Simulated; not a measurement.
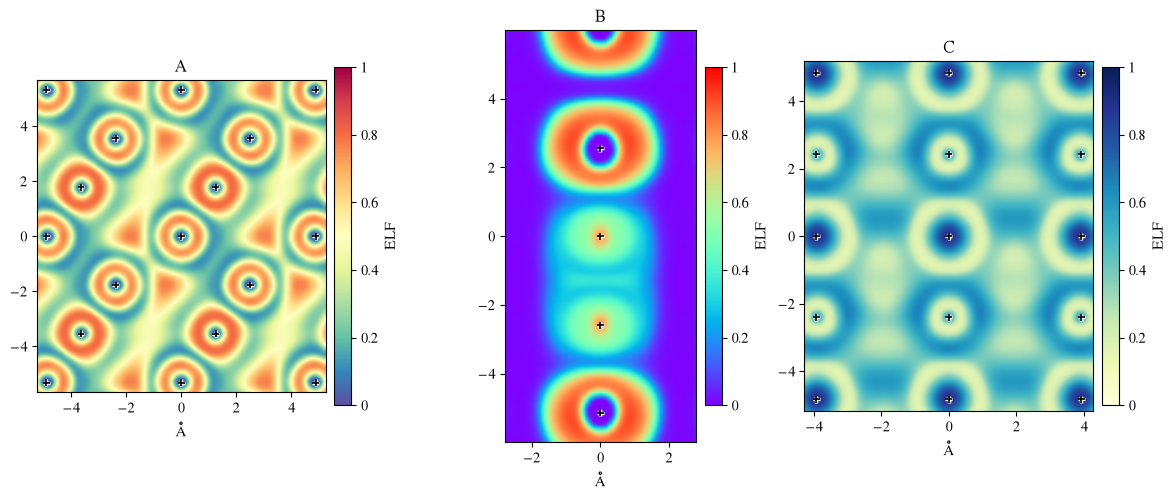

The electron localisation function of 3 systems, each on a plane through atoms (crosses mark nuclei in the plane).

Computed with an electronic-structure code, DFT r2SCAN, scalar-relativistic, plane waves, PAW.

System 1: Fe2Si, the (100) plane of the conventional cell. Space group P-3m1; not relaxed (largest force 0.5 eV/Å); the program warned that a lower state may break the symmetry; spin-polarised.

System 2: HgBr, the (100) plane of the conventional cell. Space group I4/mmm; changed on purpose from its base cell (volume × 1.06, shape and atoms relaxed).

```cif
data_structure
_symmetry_space_group_name_H-M 'P 1'
_symmetry_Int_Tables_number 1
_cell_length_a 4.8719
_cell_length_b 4.8719
_cell_length_c 11.2991
_cell_angle_alpha 90.000
_cell_angle_beta 90.000
_cell_angle_gamma 90.000
_cell_volume 268.18
loop_
_atom_site_label
_atom_site_type_symbol
_atom_site_fract_x
_atom_site_fract_y
_atom_site_fract_z
_atom_site_occupancy
Hg1 Hg 0.00000 0.00000 0.11449 1
Hg2 Hg 0.50000 0.50000 0.61449 1
Hg3 Hg 0.00000 0.00000 0.88551 1
Hg4 Hg 0.50000 0.50000 0.38551 1
Br1 Br 0.00000 0.00000 0.34084 1
Br2 Br 0.50000 0.50000 0.84084 1
Br3 Br 0.00000 0.00000 0.65916 1
Br4 Br 0.50000 0.50000 0.15916 1
```

System 3: Ta2N, the (110) plane of the conventional cell. Space group P-3m1; a cell that goes back to a database of computed crystals (as listed there, or changed since), not necessarily the ambient phase; computed without spin polarisation.

```xyz
3
Lattice="3.0736 0.0000 0.0000 -1.5368 2.6618 0.0000 0.0000 0.0000 4.8948" Properties=species:S:1:pos:R:3 pbc="T T T"
Ta    1.5368    0.8873    3.6374
Ta    0.0000    1.7746    1.2575
N     0.0000    0.0000    0.0000
```

**Which map belongs to which system?**

Panel A is system 3, Ta2N: the plane holds Ta and N. Ta–N (2.17 Å): the ELF peaks at about 0.80 in the valence shell of N, 0.6 Å from its nucleus, and drops to about 0.15 between the two atoms (no shared electron pair shows on this line). Panel B is system 2, HgBr: the plane holds Hg and Br. Hg–Br (2.56 Å): the ELF is about 0.35 at the midpoint and 0.20 at its lowest between the atoms. Panel C is system 1, Fe2Si: the plane holds Fe and Si. Fe–Si (2.43 Å): the ELF peaks at about 0.65 in the valence shell of Si, 0.9 Å from its nucleus, and is about 0.45 at the midpoint.

Wall-clock times: r2SCAN cell relaxation (3 atoms), 72 s; r2SCAN fixed-volume relaxation (4 atoms), 72 s; r2SCAN single point (6 atoms), 5.1 min. They ran on one thread of Intel Xeon 6975P-C (Granite Rapids). Launch command: `dft run input.yaml --threads 1 --pin off --max-ram 2560MiB --backend cpu --events-out ev --progress --plain --runs-dir out`. The times give a sense of scale, and aren't a controlled comparison. The hosts were shared, and the program was a development build.
